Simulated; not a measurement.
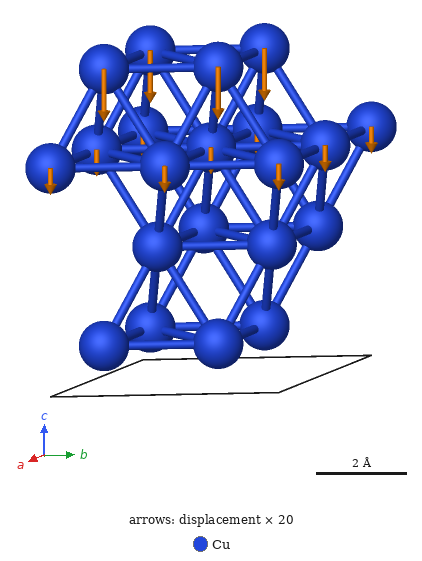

This is a constrained relaxation of a slab of composition Cu (cut from the Fm-3m phase). The starting structure is drawn; orange arrows show the displacements, 20 times their true length.

A ball-and-stick model of the cell of the calculation, outlined in the plane, without the vacuum, seen slightly off an axis.

Case: clean slab, lower half held. The slab is the (1 1 1) face of Cu. 8 atoms are held fixed.

Theory: DFT PBE, scalar-relativistic, plane waves, PAW. Set-up: plane-wave cutoff 420 eV; k-point mesh 6 × 6 × 1; occupations gaussian; smearing width 0.1 eV; no spin polarisation; dipole correction; atoms relaxed in a fixed cell; force threshold 0.03 eV/Å; at most 70 steps.

**What did the optimiser do to the structure, and how much energy did it gain?**

The largest moves, 0.060 Å, are those of Cu atoms. The lattice vectors keep their values. Some distances before and after: Cu–Cu 2.567 → 2.543 Å. After 2 geometry steps the energy has fallen by 13.4 meV per cell of the calculation. Largest force component left free by the constraints: 0.1 eV/Å at the start, 0.0029 eV/Å at the end. Cost: 69 s on 4 threads of AMD EPYC 7R43 64-Core Processor (Zen 3) (shared host), peak memory 2.3 GiB.
